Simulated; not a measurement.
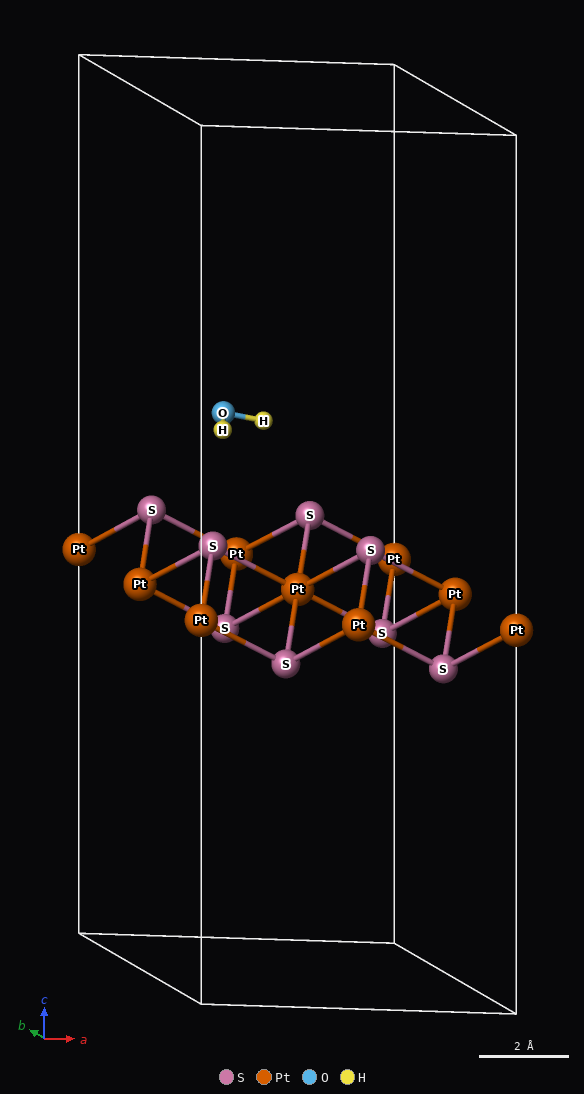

Structure drawing (ball-and-stick), viewed from the side at a slight tilt. Thin lines show the simulation cell, with boundary atoms drawn in all their periodic places.

H2Pt4S8O, a = 7.17 Å, b = 7.17 Å, c = 20.41 Å, α = 90.00°, β = 90.00°, γ = 120.00°.

Computational set-up: DFT PBE+D3(BJ), scalar-relativistic, plane waves, PAW, E_cut = 420 eV, Brillouin-zone sampling on a 3×3×1 mesh, Gaussian smearing of 0.05 eV, no spin polarisation.

Question: Is it conducting or gapped at this level?

Answer: A semiconductor at this level, with a gap of 1.97 eV on the k-mesh (the true edges may lie between mesh points, so the gap can be somewhat smaller).

The structure comes from a structure based on an entry of the Crystallography Open Database, from which, or from its relaxed cell, a slab was cut and an adsorbate added. The atoms were relaxed in a fixed cell with DFT PBE+D3(BJ), scalar-relativistic, plane waves, PAW, but for four held in place.

Time and hardware: the PBE+D3(BJ) relaxation behind this (15 atoms in its input) took 9.7 min of wall time on 2 threads of Arm Neoverse V1, with a peak memory of 1.3 GiB. The host was shared, so the time is rough. The program was a development build.
